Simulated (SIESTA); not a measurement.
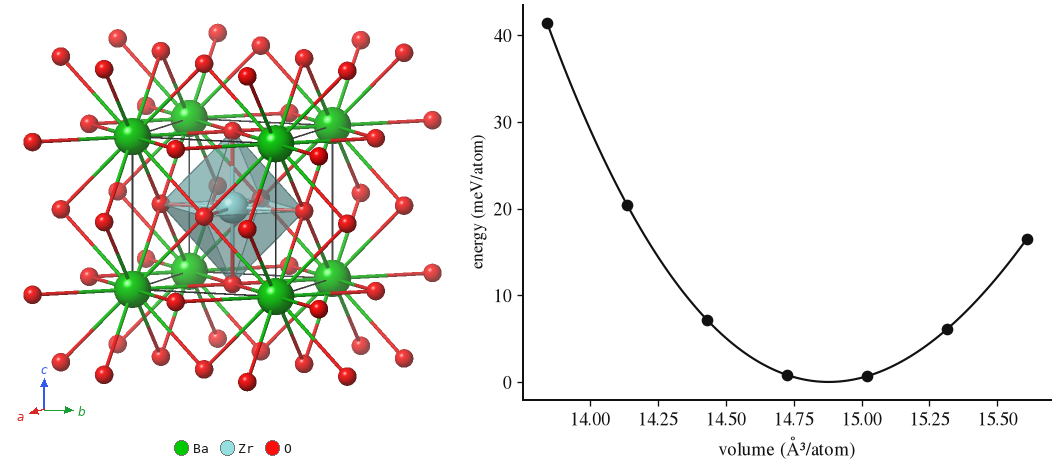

The plot gives the computed energy against volume for BaZrO₃, space group Pm-3m (No. 221). The conventional cell is drawn beside the plot.

Cell as given: a = 4.191 Å, b = 4.191 Å, c = 4.191 Å, α = 90.00°, β = 90.00°, γ = 90.00°; 5 atoms.

Method: DFT in numerical atomic orbitals with pseudopotentials, no spin polarisation; energies at scaled volumes of the given cell, shape and fractions fixed, counted from the fit's minimum, third-order Birch-Murnaghan fit (SIESTA 5.4.2). Level: PBEsol.

- k mesh: 4×4×4
- occupations: Fermi–Dirac
- smearing width: 0.05 eV
- potentials: PseudoDojo 0.4 standard, converted to PSML, two zetas on semicore shells
- program settings: basis DZP, mesh cutoff 800 Ry

What equilibrium volume and bulk modulus follow from the curve?

A third-order Birch–Murnaghan fit gives V0 = 14.88 Å³/atom, B0 = 161 GPa and B′ = 4.5.

Keep in mind: mulliken charges mean little with such far-reaching orbitals.

The computed values:

```tsv
volume (Å³/atom)	energy (meV/atom)
13.84	41.45
14.14	20.45
14.43	7.17
14.73	0.80
15.02	0.65
15.32	6.13
15.61	16.54
```

The PBEsol equation of state behind this (5 atoms in its input) needed 11 min of wall time on one thread of Arm Neoverse V2. The host was shared with other jobs, which can slow a run.
